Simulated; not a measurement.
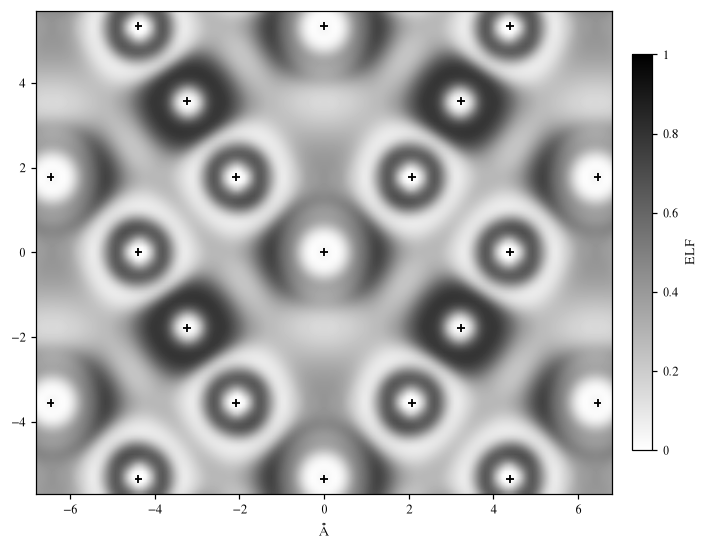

The electron localisation function on a plane through atoms (crosses mark nuclei in the plane).

Theory: Kohn-Sham DFT of a periodic cell, LDA, built-in PAW.

Candidates:
A. Ti2GeC, a = 3.09 Å, b = 3.09 Å, c = 12.92 Å, α = 90.00°, β = 90.00°, γ = 120.00°. Space group P6₃/mmc; a cell that goes back to a database of computed crystals (as listed there, or changed since), not necessarily the ambient phase; not relaxed (largest force 0.4 eV/Å); computed pressure about −9 GPa in this cell.
B. Sb, a = 3.22 Å, b = 3.22 Å, c = 3.22 Å, α = 90.00°, β = 90.00°, γ = 90.00°. Space group Pm-3m; computed pressure about −8 GPa in this cell.

Which system is this?

Candidate A: Ti2GeC on the (110) plane of the conventional cell, which holds Ge, Ti and C. Ti–C (2.12 Å): the ELF peaks at about 0.80 in the valence shell of C, 0.7 Å from its nucleus, and is about 0.25 at the midpoint. Ti–Ge (2.74 Å): the ELF is about 0.40 at the midpoint.

Wall time of the runs: LDA single point, 2.1 s on 2 threads; LDA band structure (8 atoms), 17 s on 4 threads. They ran on Intel Xeon at 2.5 GHz (Skylake/Cascade Lake). This isn't a like-for-like benchmark. The hosts were shared, and the program was a development build.
